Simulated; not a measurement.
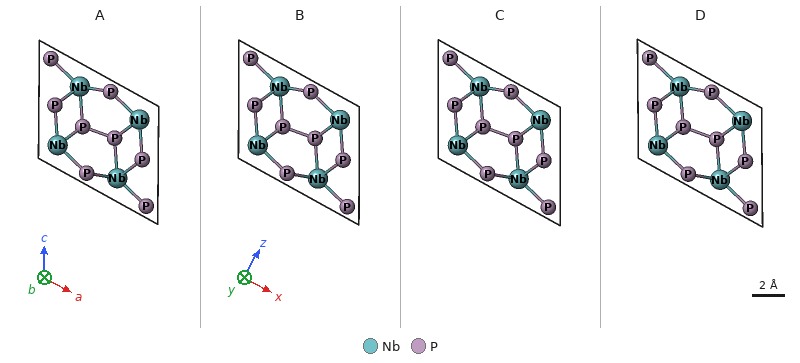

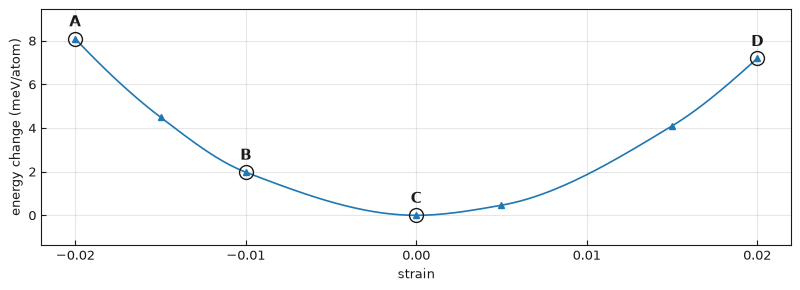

Energy scan for solid NbP2 (C2/m), in which the cell is strained along x alone, with the atoms kept at their fractional coordinates. x, y and z are the Cartesian axes of the input. The lettered frames are marked on the plot. A ball-and-stick model of the conventional cell (2 times the calculation's cell), repeated 1 × 1 × 1 with one cell outlined, seen along the b axis. Lengths and directions refer to the drawn axes.

Level of theory: DFT PBE, scalar-relativistic, plane waves, PAW. Settings: plane-wave cutoff 420 eV; k-point mesh 16 × 16 × 8; occupations gaussian; smearing width 0.15 eV; no spin polarisation. Energies (free energies at the smearing named) are counted from the relaxed crystal.

### Describe the profile.

The lowest computed point lies at the strain 0.00 (0.0 meV/atom). The end points stand at 8.1 meV/atom (−0.02) and 7.2 meV/atom (0.02). The curvature at zero strain, (1/V) d²E/dε², is about 380 GPa; it is C₁₁ with clamped ions. The distortion keeps the space group C2/m. At the strain −0.02 the cell of the drawing goes a 8.891 → 8.713 Å, c 7.567 → 7.532 Å, β 119.0° → 118.5°.

Run times: 7 of the runs behind this (PBE single point; inputs of 6 atoms) took 32 to 46 s of wall time each (median 33 s), on one thread of Intel Xeon 6975P-C (Granite Rapids). Launch command: `dft run input.yaml --threads 1 --pin off --max-ram 2560MiB --backend cpu --events-out ev --progress --plain --runs-dir out`. The hosts were shared, so the times are rough. The program was a development build.
